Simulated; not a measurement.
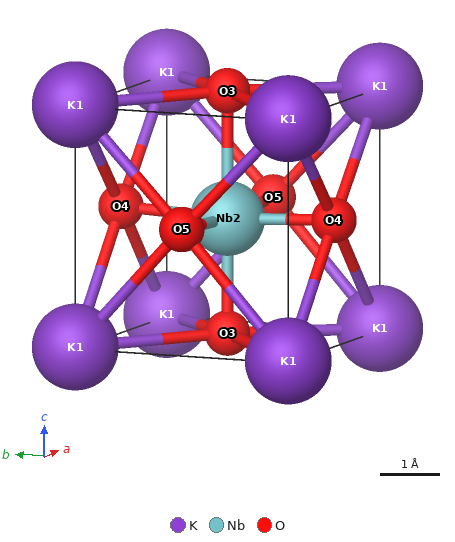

*The input geometry (ball-and-stick view of the cell of the calculation, seen at an oblique angle; atoms are numbered from 1 in the order of the input).*

## KNbO3: single-point calculation

- system: KNbO3 (P4mm, 5 atoms in the cell)
- method: DFT PBE, scalar-relativistic, plane waves, PAW, no spin polarisation

The structure derives from an entry of the Crystallography Open Database. Figures and captions count atoms from 1; the log counts them from 0 in places.

Input file
```yaml
crystal:
  lattice:
    - [3.9925668009, 0.0, 0.0]
    - [0.0, 3.9925668009, 0.0]
    - [0.0, 0.0, 4.223613206]
  atoms:
    - { symbol: K, position: [0.0, 0.0, 0.0085656606] }
    - { symbol: Nb, position: [0.5, 0.5, 0.5015059946] }
    - { symbol: O, position: [0.5, 0.5, 0.0278650125] }
    - { symbol: O, position: [0.5, 0.0, 0.5222801571] }
    - { symbol: O, position: [0.0, 0.5, 0.5222801571] }
basis:
  ecutwfc: 420
  xc_grid: 2
kpoints:
  mp_grid: { grid: [8, 8, 8] }
hamiltonian:
  xc: pbe
scf:
  occupations: { method: fixed }
output:
  forces: true
  stress: true
  eigenvalues: true
  polarization: {}
```

Run as:
```bash
dft run input.yaml --threads 2 --pin off --max-ram 5120MiB --backend cpu --events-out ev --progress --plain --runs-dir out
```

Log
```
Engine: dft, x86_64-unknown-linux-gnu
Pseudopotentials: kind: paw
Pseudopotential: K, paw, valence charge 9, recommended cutoff 420 eV (normal), K.paw
Pseudopotential: Nb, paw, valence charge 13, recommended cutoff 420 eV (normal), Nb.paw
Pseudopotential: O, paw, valence charge 6, recommended cutoff 420 eV (normal), O.paw
Functional definition: PBE
  parameter kappa = 0.804
  parameter beta = 0.06672455060314922
  exchange = pbe_x(kappa = kappa, mu = beta*pi^2/3)
  correlation = pbe_c(beta = beta)
Crystal: 5 atoms, lattice volume = 67.327 Å³
Basis set: ecut = 420 eV, 1303 PW (Γ), exchange–correlation on 54×54×60 points (8 copies of the dense FFT grid, shifted against one another)
Bands: 25, of which v1, the nominal top of the filled ones, is band 20 counted from 1 (19 counted from 0)
Symmetry: 8 space group operations
Space group: P4mm (ITA 99), of the structure as read, at distance tolerance 4.1e-5 Å
k-points: 75 of 512 (time reversal used)
Non-local potential: K, projectors of the file, l = 0: 3, l = 1: 2, l = 2: 2
Non-local potential: Nb, projectors of the file, l = 0: 3, l = 1: 2, l = 2: 2, l = 3: 1
Non-local potential: O, projectors of the file, l = 0: 2, l = 1: 2, l = 2: 1
PAW form: soft (Blöchl's): semilocal exchange-correlation on the pseudo side does not see the compensation charge
PAW one-centre angular grid: K, 110 points (default); XC on 64 Gauss nodes
PAW one-centre angular grid: Nb, 590 points (default); XC on 64 Gauss nodes
PAW one-centre angular grid: O, 110 points (default); XC on 64 Gauss nodes
Initial density: superposition of atomic densities (neutral atoms: chi_scale 0, normalization atom), corrected by the library's trained network
Initial wavefunctions: pseudopotential atomic-orbital guess
Functional: x = pbe(κ = 0.804, μ = 0.2195149727645171), c = pbe(β = 0.06672455060314922)
SCF iter   1: F=—  HF=-7797.444612 eV  |F-HF|=—  |Δ(HF+E_count)|=         —  Δρ=1.42e-3  dr2=4.91e-4  ethr=1.77e-3  ⟨swp⟩=4.3  Hψ=7750  notcnv=0  defer=186
preconditioner: auto → Resta (q_TF=auto, 2.502 Å⁻¹)  ε∞=5.3  [insulator: Δε(μ)=1.555 eV  Ē_g=11.993 eV  n_scr=18 (ndim 8)  ℏωp=24.8 eV  f_vac=0.019  ε∞_Penn≈5.3]
SCF iter   2: F=—  HF=-7797.445006 eV  |F-HF|=—  |Δ(HF+E_count)|=   3.94e-4  Δρ=7.53e-4  dr2=1.65e-4  ethr=1.23e-6  ⟨swp⟩=2.1  Hψ=3660  notcnv=0  defer=220
SCF iter   3: F=—  HF=-7797.445084 eV  |F-HF|=—  |Δ(HF+E_count)|=   7.88e-5  Δρ=3.56e-4  dr2=4.67e-5  ethr=4.12e-7  ⟨swp⟩=2.4  Hψ=2734  notcnv=0  defer=167
SCF iter   4: F=—  HF=-7797.445599 eV  |F-HF|=—  |Δ(HF+E_count)|=   5.15e-4  Δρ=6.06e-5  dr2=2.98e-6  ethr=1.17e-7  ⟨swp⟩=2.1  Hψ=3068  notcnv=0  defer=117
SCF iter   5: F=—  HF=-7797.445600 eV  |F-HF|=—  |Δ(HF+E_count)|=   4.41e-7  Δρ=6.13e-5  dr2=2.15e-6  ethr=7.45e-9  ⟨swp⟩=2.0  Hψ=2792  notcnv=0  defer=118
SCF iter   6: F=—  HF=-7797.445599 eV  |F-HF|=—  |Δ(HF+E_count)|=   3.49e-7  Δρ=1.67e-5  dr2=2.48e-7  ethr=5.37e-9  ⟨swp⟩=2.0  Hψ=2781  notcnv=0  defer=120
SCF iter   7: F=-7797.445599 eV  HF=-7797.445599 eV  |F-HF|=5.05e-9  |Δ(HF+E_count)|=   1.84e-8  Δρ=4.25e-6  dr2=1.36e-8  ethr=2.50e-10  ⟨swp⟩=9.7  Hψ=8787  notcnv=0
SCF 1 converged in 7 iterations: F = -7797.445599 eV  dr2 = 1.36e-8
  greatest PAW one-centre occupation: 0.999 electrons in one spin orbital (limit 2), on the Nb atom at site 1 (counted from 0), in its partial waves of l = 0
```

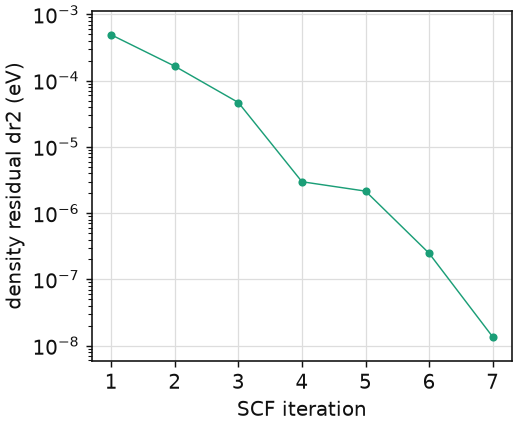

*Convergence of the self-consistent field: density residual dr2 against the SCF iteration.*

The residual falls at every step.

```
NSCF: frozen V_eff on 78 k-points
SCF converged after 7 iterations
Free energy (F): -7797.445599 eV
Harris-Foulkes:  -7797.445599 eV  (|F-HF|=5.05e-9)
Internal energy: -7797.445599 eV  (E = F + TS)
E sigma→0 (E₀):  -7797.445599 eV
Fermi energy:    7.733382 eV
--- Per-component energies (eV) ---
  E_band       = -247.354043
  E_kinetic    = 1170.640067
  E_local      = -2446.780646  (includes V_loc(G=0)·N_el)
  E_nonlocal   = 270.047227
  E_hartree    = 829.901752
  E_xc         = -532.577881
  E_vxc        = -660.813703  (∫ρ·V_xc dr)
  E_paw        = -4326.862941  (= ΣΔE_a)
  E_vpaw       = -240.258224  (= ΣTr[D̂ρ^β])
  E_aug_tail   = 0.007306  (compensation charges beyond the density's cutoff)
  E_ewald      = -2761.820483
  E_smearing   = -0.000000  (= −TS)
  E_closure    = 0.000000  (closes the sum)
  Σ components = -7797.445599   (vs F -7797.445599, Δ=0.00e0)
--- Forces (eV/Å), atoms counted from 1 ---
  atom   1  K     -0.00000000     0.00000000     0.01604883
  atom   2  Nb    -0.00000000     0.00000000    -1.08981526
  atom   3  O     -0.00000000     0.00000000     0.86759471
  atom   4  O      0.00000000     0.00000000     0.10308487
  atom   5  O      0.00000000     0.00000000     0.10308487
  max |Σ_I F_I| component: 1.99e-6 eV/Å
--- Stress (GPa, compression-positive) ---
        0.400231       0.000000      -0.000000
        0.000000       0.400231       0.000000
       -0.000000       0.000000     -11.507750
  P = ⅓ Tr σ = -3.5691 GPa (-35.691 kbar)
--- Band table (eV; the first three rows and the last of 75) ---
  k-point 0: bands = ["-47.2910", "-23.3572", "-23.3572", "-23.2960", "-19.6237", "-9.4083", "-9.0619", "-8.5056", "-3.1977", "-3.1302", "-3.1302", "5.3812", "5.5480", "5.5480", "6.5579", "6.7873", "6.7873", "6.9751", "6.9762", "6.9762", "9.2842", "9.4942", "9.4942", "12.4151", "13.0833"]
  k-point 1: bands = ["-47.2909", "-23.3569", "-23.3569", "-23.3059", "-19.6213", "-9.4108", "-9.0601", "-8.4258", "-3.1785", "-3.1273", "-3.1273", "5.1358", "5.5338", "5.5338", "6.5103", "6.5824", "6.6135", "6.6135", "6.9370", "6.9370", "9.2945", "9.8163", "9.8163", "13.0254", "13.0850"]
  k-point 2: bands = ["-47.2906", "-23.3561", "-23.3561", "-23.3296", "-19.6155", "-9.4224", "-9.0557", "-8.2179", "-3.1318", "-3.1203", "-3.1203", "4.4175", "5.5002", "5.5002", "6.0362", "6.2510", "6.2510", "6.4012", "6.9018", "6.9018", "9.3196", "10.4983", "10.4983", "13.0888", "14.1573"]
  k-point 74: bands = ["-47.2861", "-23.4834", "-23.4834", "-23.3502", "-19.5810", "-8.0828", "-8.0828", "-7.8669", "-3.3626", "-3.3626", "-3.3359", "2.3248", "2.7832", "3.5669", "3.6846", "4.1666", "4.1666", "7.7203", "7.7334", "7.7334", "12.6761", "12.6761", "13.0063", "16.4351", "16.4351"]
--- Formal polarisation (Berry phase): one branch of a lattice of values; only differences between neighbouring runs are physical ---
  axis  mesh            electronic          ionic      p = total  spread (rad)  least overlap  resolved gap  δp at fixed H ≤   (phases in cycles; p mod 1; gap in eV; gap and δp judge the states as solved, not the mesh's step, its correction or the SCF's stop)
  b1    8×8×8          -0.00000000    12.50000000    12.50000000      0.000000         0.9331        2.3080           6.2e-6
  b2    8×8×8          -0.00000000    12.50000000    12.50000000      0.000000         0.9331        2.3080           6.2e-6
  b3    8×8×8          -0.76997568    13.03122084    12.26124516      0.492540         0.9508        2.3080           5.4e-6
  quantum along a1:   0.05930123 e/Å² =    95.011038 µC/cm²
  quantum along a2:   0.05930123 e/Å² =    95.011038 µC/cm²
  quantum along a3:   0.06273294 e/Å² =   100.509245 µC/cm²
  P = (  0.74126532,   0.74126532,   0.76918391) e/Å² = ( 1187.637977,  1187.637977,  1232.368496) µC/cm²  (mod the quanta)
```

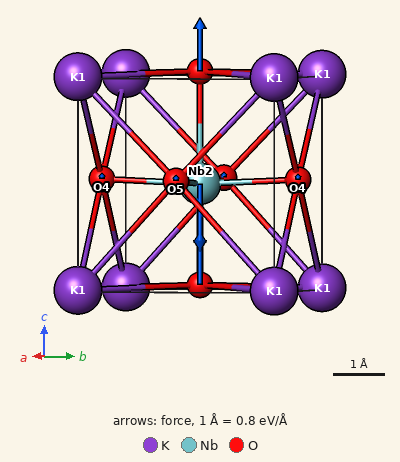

*Forces on the atoms as blue arrows (ball-and-stick view of the cell of the calculation, seen at an oblique angle; atoms are numbered from 1 in the order of the input); the smallest are left out.*

The largest act on Nb2 (1.09 eV/Å); O3 (0.87 eV/Å). The geometry is not a stationary point of this energy.

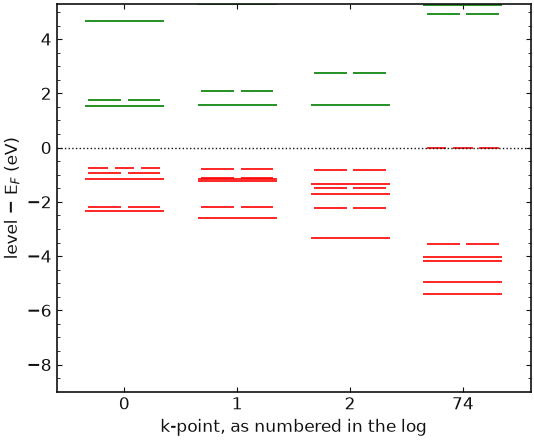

*Kohn–Sham levels near the Fermi level (dotted) at the few k-points that the log prints; levels within 0.02 eV of each other stand side by side.*

Among these points the highest filled and lowest empty levels are 1.55 eV apart, which is the gap on the mesh.

Summary

| quantity | value |
| --- | --- |
| outcome | converged |
| space group (tolerance 0.01 Å) | P4mm (99) |
| electrons treated | 40 |
| free energy | −7797.4456 eV |
| Fermi energy | 7.733 eV |
| gap on the k-point mesh | 1.55 eV |
| pressure | −3.57 GPa |
| largest force (length of the vector) | 1.090 eV/Å |
| hardware | 2 threads of Intel Xeon (Granite Rapids), 32 GiB of memory available, shared host |
| wall time | 7.1 s (CPU time 14 s) |
| peak memory | 0.61 GiB |
